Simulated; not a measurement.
# HfC: superlattices, part 4 of 4

Aim: for HfC, find the formation energy and gap of short-period superlattices.

DFT PBE, scalar-relativistic, plane waves, PAW. Earlier steps stand in the parts before.

## (18) More of the same log: superlattice of 1 and 2 planes along [0 0 1]

Output, continued:

```text
SCF iter   1: F=—  HF=-24847.121730 eV  |F-HF|=—  |Δ(HF+E_count)|=         —  Δρ=5.28e-6  dr2=2.07e-8  ethr=4.55e-8  ⟨swp⟩=4.2  Hψ=37362  notcnv=0
preconditioner: auto → Kerker (q_TF=auto, 2.630 Å⁻¹)  [metal: Δε(μ)=0.026 eV  Ē_g=16.776 eV  σ=0.100 eV  W_gap=0.14  n_scr=20 (ndim 8)  ℏωp=31.6 eV  f_vac=0.000  D(μ)=0.92/eV (n_scr^D=2)]
SCF iter   2: F=—  HF=-24847.121728 eV  |F-HF|=—  |Δ(HF+E_count)|=   2.50e-6  Δρ=2.91e-6  dr2=5.08e-9  ethr=3.34e-11  ⟨swp⟩=2.8  Hψ=13174  notcnv=0
SCF iter   3: F=—  HF=-24847.121728 eV  |F-HF|=—  |Δ(HF+E_count)|=   1.29e-9  Δρ=1.64e-6  dr2=2.21e-9  ethr=8.20e-12  ⟨swp⟩=2.5  Hψ=9375  notcnv=0
SCF iter   4: F=—  HF=-24847.121728 eV  |F-HF|=—  |Δ(HF+E_count)|=  4.55e-10  Δρ=5.00e-7  dr2=5.27e-10  ethr=3.56e-12  ⟨swp⟩=2.0  Hψ=10254  notcnv=0
SCF iter   5: F=—  HF=-24847.121728 eV  |F-HF|=—  |Δ(HF+E_count)|=  1.35e-10  Δρ=3.15e-7  dr2=1.80e-10  ethr=1.00e-12  ⟨swp⟩=2.0  Hψ=10645  notcnv=0
SCF iter   6: F=-24847.121728 eV  HF=-24847.121728 eV  |F-HF|=2.91e-11  |Δ(HF+E_count)|=  1.09e-11  Δρ=1.35e-7  dr2=3.54e-11  ethr=1.00e-12  ⟨swp⟩=3.0  Hψ=22799  notcnv=0
SCF 5 converged in 6 iterations: F = -24847.121728 eV  dr2 = 3.54e-11
relax step   5: F+E_penalty+E_count = -24847.12172780 eV  Δ(F+E_penalty+E_count) = +1.515e-6 eV  max|allowed force component| = 2.849e-4 eV/Å  Δτ_max = 0.0000 Å  P = +0.002 GPa  Ω = 77.356 Å³  stress off target by 1.77e-3 GPa  SCF on the basis re-selected at this cell (its energy is not comparable with the rows above)  (6 SCF iters)
basis re-selected at this cell: Δ(F+E_penalty+E_count) = +1.515e-6 eV, ΔP = +0.001 GPa vs the last step (what re-selecting the basis moved, of the pressure what is left beyond the Pulay correction that the steps carried, after the strain that the cell walked since its last selection, with what the two solves' SCF thresholds leave and, on support functions, any second-order correction that the steps lacked; it is no measure of the basis error at this ecutwfc). This SCF's stress stands 1.77e-3 GPa from its target on what of the cell is left free (relax.cell.stress_tol is 5.00e-2 GPa) and its largest allowed force component is 2.85e-4 eV/Å (relax.f_tol is 1.00e-2 eV/Å): within both
SCF converged after 6 iterations
Free energy (F): -24847.121728 eV
Harris-Foulkes:  -24847.121728 eV  (|F-HF|=2.91e-11)
Internal energy: -24847.117131 eV  (E = F + TS)
E sigma→0 (E₀):  -24847.119429 eV
Entropy (-TS):   -0.004597 eV (-0.766 meV/atom)
Fermi energy:    16.542320 eV
--- Per-component energies (eV) ---
  E_band       = -42.097276
  E_kinetic    = 1355.693147
  E_local      = -7545.307613  (includes V_loc(G=0)·N_el)
  E_nonlocal   = -1008.380485
  E_hartree    = 3371.025195
  E_xc         = -771.558512
  E_vxc        = -832.207352  (∫ρ·V_xc dr)
  E_paw        = -13130.408697  (= ΣΔE_a)
  E_vpaw       = 1246.054314  (= ΣTr[D̂ρ^β])
  E_aug_tail   = 0.000070  (compensation charges beyond the density's cutoff)
  E_ewald      = -7118.180237
  E_smearing   = -0.004597  (= −TS)
  E_closure    = 0.000000  (closes the sum)
  Σ components = -24847.121728   (vs F -24847.121728, Δ=0.00e0)
--- Forces (eV/Å), atoms counted from 1 ---
  atom   1  C      0.00000000    -0.00000000     0.00000000
  atom   2  C     -0.00000000     0.00000000     0.00004716
  atom   3  Zr    -0.00000000     0.00000000     0.00028485
  atom   4  Hf    -0.00000000     0.00000000     0.00000000
  atom   5  C      0.00000000    -0.00000000    -0.00004716
  atom   6  Zr     0.00000000    -0.00000000    -0.00028485
  max |Σ_I F_I| component: 2.17e-19 eV/Å
--- Stress (GPa, compression-positive) ---
        0.001626      -0.000000       0.000000
       -0.000000       0.001626      -0.000000
        0.000000      -0.000000       0.001770
  P = ⅓ Tr σ = 0.0017 GPa (0.017 kbar)
--- Band table (eV; the first three rows and the last of 163) ---
  k-point 0: bands = ["-44.6153", "-31.5647", "-31.4973", "-13.3902", "-13.2142", "-13.2142", "-9.8920", "-9.5214", "-9.5214", "-9.4934", "-9.3783", "-9.3783", "4.8523", "5.3930", "5.4185", "5.4211", "5.4211", "5.4503", "5.4560", "5.4560", "6.4221", "6.5350", "13.1117", "13.1505", "15.2620", "15.3428", "16.1738", "16.1738", "16.2736", "16.2736", "17.4787", "17.4787", "17.4789", "17.6847", "17.6847", "17.7010", "19.4453", "19.4774"]
  k-point 1: bands = ["-44.6153", "-31.5647", "-31.4973", "-13.3902", "-13.2142", "-13.2142", "-9.8901", "-9.5212", "-9.5212", "-9.4956", "-9.3785", "-9.3785", "4.8753", "5.3938", "5.4185", "5.4211", "5.4211", "5.4503", "5.4560", "5.4560", "6.4032", "6.5161", "13.0197", "13.3268", "15.1335", "15.4967", "16.1531", "16.1531", "16.3056", "16.3056", "17.2054", "17.2540", "17.2540", "17.6660", "17.9444", "17.9444", "19.4551", "19.7437"]
  k-point 2: bands = ["-44.6153", "-31.5647", "-31.4973", "-13.3902", "-13.2142", "-13.2142", "-9.8847", "-9.5208", "-9.5208", "-9.5016", "-9.3789", "-9.3789", "4.9428", "5.3959", "5.4185", "5.4211", "5.4211", "5.4503", "5.4560", "5.4560", "6.3463", "6.4650", "13.0191", "13.5717", "14.9988", "15.7068", "16.1270", "16.1270", "16.3654", "16.3654", "16.6259", "16.9869", "16.9869", "17.5644", "18.3155", "18.3155", "19.4841", "20.2937"]
  k-point 162: bands = ["-44.5915", "-31.4611", "-31.4610", "-13.4885", "-13.4885", "-13.3170", "-9.9359", "-9.9359", "-9.7131", "-9.7131", "-9.6153", "-9.6031", "5.4166", "5.4277", "5.4277", "5.4287", "5.4459", "5.4504", "5.4504", "6.4106", "6.4851", "7.0139", "13.7601", "13.9315", "13.9315", "14.2944", "14.2944", "14.5186", "14.5186", "15.6477", "15.6828", "17.1253", "17.1253", "19.8971", "19.8971", "21.7944", "22.0052", "22.1941"]
--- Relaxed structure (4 steps of the walk, 4 accepted, 1 SCFs on fresh bases) ---
  F+E_penalty+E_count = -24847.12172780 eV   max|allowed force component| = 2.849e-4 eV/Å   (the final SCF, on the basis selected at the relaxed cell)
  cell:  # Å, volume = 77.3560 Å³
    - [4.959499820220795e-21, -3.3160492327992777, 1.1784855898097897e-11]
    - [3.3160492327992777, -4.9594991505410886e-21, 1.1784855900580545e-11]
    - [-1.6580246164246395, 1.6580246164246395, 7.034802926570273]
  atoms:
    - { symbol: C, position: [-2.0550025484778908e-20, -2.055002548410491e-20, -4.1100050968700235e-20] }
    - { symbol: C, position: [0.6657246031072449, 0.6657246031072449, 0.33144920621448976] }
    - { symbol: Zr, position: [0.16629563405259878, 0.16629563405259878, 0.3325912681051976] }
    - { symbol: Hf, position: [0.5, 0.5, -4.110005059644965e-20] }
    - { symbol: C, position: [0.3342753968927551, 0.3342753968927551, 0.6685507937855103] }
    - { symbol: Zr, position: [0.8337043659474013, 0.8337043659474013, 0.6674087318948025] }
--- Löwdin populations: 6 sites ---
  site symbol       q [e]
     0      C      4.7325
     1      C      4.7274
     2     Zr     11.2243
     3     Hf     25.2376
     4      C      4.7274
     5     Zr     11.2243
  spilling = 0.002038 (of n_electrons = 62.000000)
```

Wall time 1.8 min (2 threads of Intel Xeon Platinum 8375C at 2.90GHz (Ice Lake), shared host); peak memory 0.81 GiB.

The steps of the relaxation:

| step | energy from step 1 (eV/cell) | largest force component (eV/Å) | pressure (GPa) | volume (Å³) |
| --- | --- | --- | --- | --- |
| 1 | 0.0000 | 0.1711 | 0.00 | 77.36 |
| 2 | -0.0021 | 0.0919 | 0.01 | 77.35 |
| 3 | -0.0024 | 0.0488 | -0.01 | 77.36 |
| 4 | -0.0025 | 0.0004 | 0.00 | 77.36 |
| 5 | -0.0025 | 0.0003 | 0.00 | 77.36 |

Step 1 is the start. Step 5 repeats the geometry before on a plane-wave basis chosen anew for that cell, so the energy can jump there without any move; the table keeps such jumps.

| input's cell | before | after | change |
| --- | --- | --- | --- |
| a (Å) | 3.316 | 3.316 | -0.0 % |
| b (Å) | 3.316 | 3.316 | -0.0 % |
| c (Å) | 7.415 | 7.415 | +0.0 % |
| volume (Å³/atom) | 12.89 | 12.89 | -0.0 % |

The largest move, 0.01 Å, apart from the change of the cell, is shared by several atoms, C2 among them.

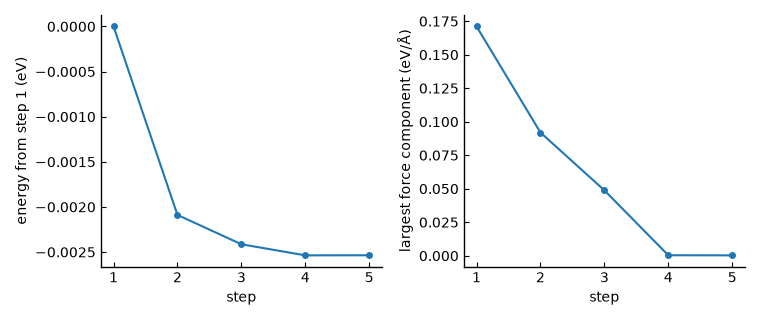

Energy and largest force along the relaxation.

Per atom:

| atom | Löwdin electrons |
| --- | --- |
| C1 | 4.73 |
| C2 | 4.73 |
| Zr3 | 11.22 |
| Hf4 | 25.24 |
| C5 | 4.73 |
| Zr6 | 11.22 |

From the relaxation run:

- formation energy (meV/atom): 1.9
- volume (Å³/atom): 12.89
- gap on the mesh (eV): 0

## (19) Outcome

This closing draws on all 4 parts.

| quantity | value |
| --- | --- |
| 1/5 superlattice along [111] | formation energy 0.4 meV/atom; volume 12.97 Å³/atom; gap on the mesh 0 eV |
| 1/1 superlattice along [001] | formation energy 2.5 meV/atom; volume 12.81 Å³/atom; gap on the mesh 0 eV |
| 3/3 superlattice along [001] | formation energy 2.2 meV/atom; volume 12.82 Å³/atom; gap on the mesh 0 eV |
| 1/2 superlattice along [001] | formation energy 1.9 meV/atom; volume 12.89 Å³/atom; gap on the mesh 0 eV |
| step 10, run with spin_polarized true, initial_magnetization 7 (against step 9) | converged, 12 SCF cycles |
| step 15, run with ecutwfc 22.0 Ry, ecutrho_ratio 9, occupations.width 0.001 (against step 13) | +95.2 meV/atom; the pressure goes from 0.0 to 0.4 GPa; the largest force goes from 0.01 to 0.03 eV/Å |

In words: The formation energy is lowest for the 1/5 superlattice along [111] (0.4 meV/atom) and highest for the 1/1 superlattice along [001] (2.5 meV/atom). The formation energy is within noise of zero. Each relaxation kept the symmetry of its start. Spin-orbit coupling is left out for Hf.
